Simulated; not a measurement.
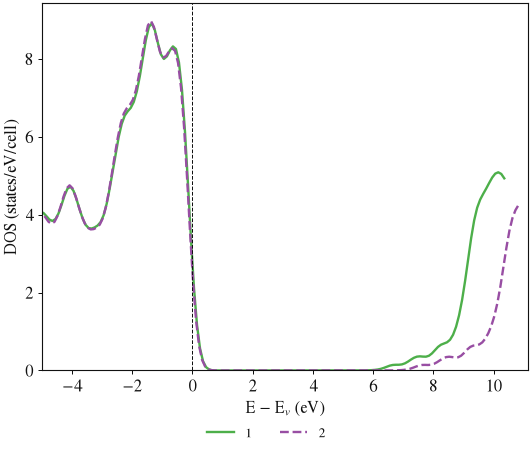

Total densities of states of corundum-type Al2O3, space group R-3c (No. 167), 10 atoms in the primitive cell (a = 4.760 Å, c = 12.996 Å (hexagonal axes)), by two methods on the same cell. The DOS curves are built from the levels of the k mesh with Gaussians 0.55 eV wide, which also blur the band edges; ripples of that width can come from the mesh. Each is counted from its own valence-band top.

Which curve is which? The methods: r2SCAN, LDA.

Answer. 1 is LDA; 2 is r2SCAN. LDA gives a gap of 6.16 eV and r2SCAN gives a gap of 7.11 eV.

Settings. LDA: built-in PAW, no spin polarisation, no spin-orbit coupling, 7×7×7 k mesh, 420 eV cutoff, Fermi-Dirac smearing of 0.05 eV. r2SCAN: built-in PAW, no spin polarisation, no spin-orbit coupling, 7×7×7 k mesh, 500 eV cutoff, Fermi-Dirac smearing of 0.05 eV.

Gaps are the smallest over all k points computed. The cell is at −5 GPa in LDA and −0 GPa in r2SCAN. The PAW data sets were made with another functional. LDA, GGA and most meta-GGA functionals understate gaps.

Wall-clock times with 10 atoms in the input: LDA band structure, 7.8 s; r2SCAN band structure, 16 s. They ran on 4 threads of Intel Xeon at 2.7 GHz. Each time covers all that its run computed. The hosts were shared with other jobs. The program was a development build.
